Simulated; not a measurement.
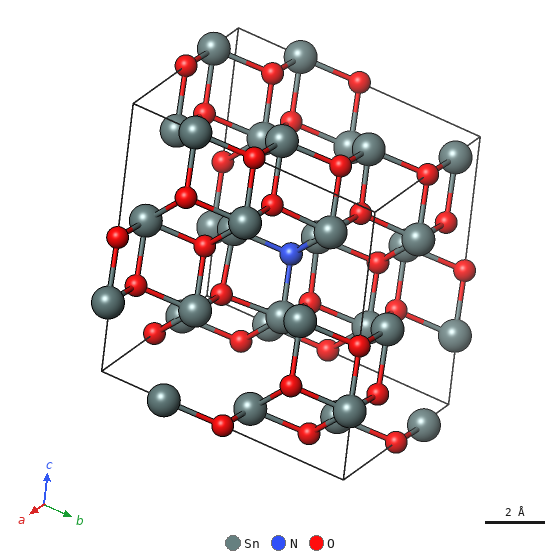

The figure gives a ball-and-stick picture of the atoms, viewed slightly off an axis. The lines enclose the supercell; boundary atoms appear with their images. The host is SnO, in a cell of 32 sites, and the cell is neutral.

### How does this supercell depart from the perfect host?

Nitrogen on an oxygen site (a substitutional impurity). It is bonded to four Sn in a distorted tetrahedral arrangement at about 2.2 Å.

Calculation details: DFT PBE, scalar-relativistic, plane waves, PAW; plane-wave cutoff 420 eV, 3×3×3 k-mesh, Gaussian smearing of 0.02 eV, collinear spins.

### Is the defect magnetic?

No net moment in this solution.

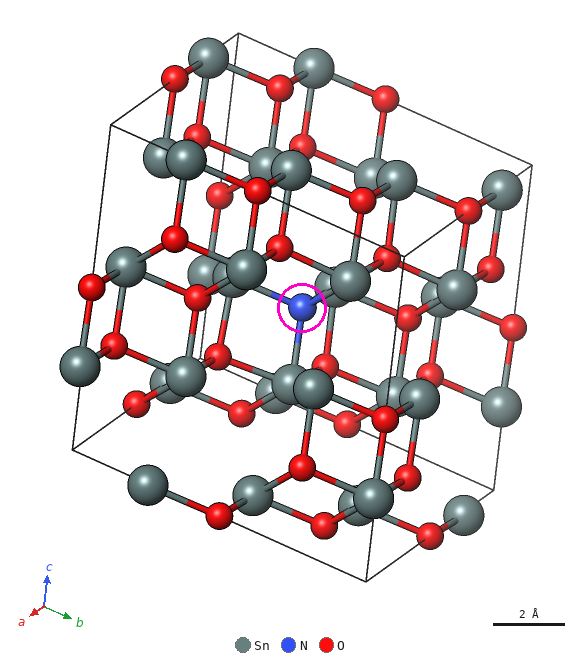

The same cell with a ring at the defect's site.

The atoms were relaxed in the host's cell with DFT PBE, scalar-relativistic, plane waves, PAW.

The PBE relaxation behind this (32 atoms in its input) took 24 min on 4 threads of Arm Neoverse V1, with a peak memory of 3.8 GiB. The machine was shared with other jobs. The program was a development build.
